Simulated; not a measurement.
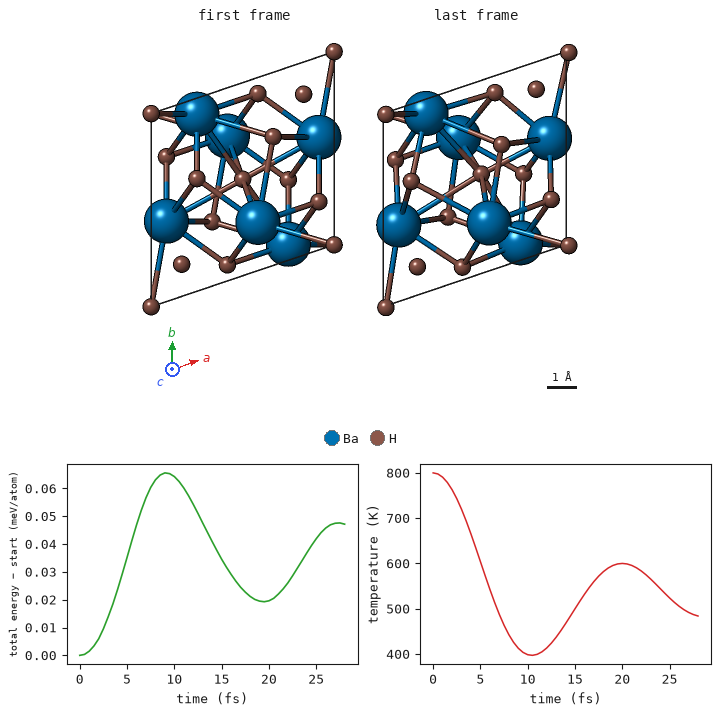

A Born-Oppenheimer molecular dynamics run of an 18-atom cell of BaH2 (set up in P6_3/mmc), 28 fs long. A ball-and-stick model of the reduced simulation cell, seen along the c axis. Bonds to atoms that aren't drawn are left out. Lengths and directions refer to the drawn axes.

The calculation used DFT PBE, scalar-relativistic, plane waves, PAW. Set-up: plane-wave cutoff 420 eV; k-point mesh 2 × 2 × 2; Fermi-Dirac smearing 0.0689 eV; volume 1.02 times that of the reference cell; constant energy (NVE); velocities drawn for 800 K; time step 0.5 fs.

**Is this trajectory numerically sound?**

The total energy stays between 0 and 0.066 meV per atom of its start. A straight-line fit has a slope that amounts to +0.011 meV per atom over 28 fs (under 0.1 % of the mean kinetic energy), and the ripple about it is 0.1 % of the kinetic energy's fluctuation. With a drift under 2 % and a ripple under 7 %, the integration is accurate. Over the second half the temperature averages 545 K (spread ±42 K). The first frame carries almost no forces, so kinetic energy first flows into potential energy: the temperature drops from 800 to 397 K within 10.5 fs, and without a thermostat its mean stays below the start. The potential energy in the second half lies on average 31.2 meV per atom above the first frame. The mean pressure there is 0.2 GPa.

The PBE dynamics run behind this (18 atoms in its input) took 57 s of wall time on 4 threads of Intel Xeon 6975P-C (Granite Rapids), with a peak memory of 0.72 GiB. The command was `dft run input.yaml --threads 4 --pin off --max-ram 5120MiB --backend cpu --events-out ev --progress --plain --runs-dir out`. The host was shared, so the time is rough. The program was a development build.
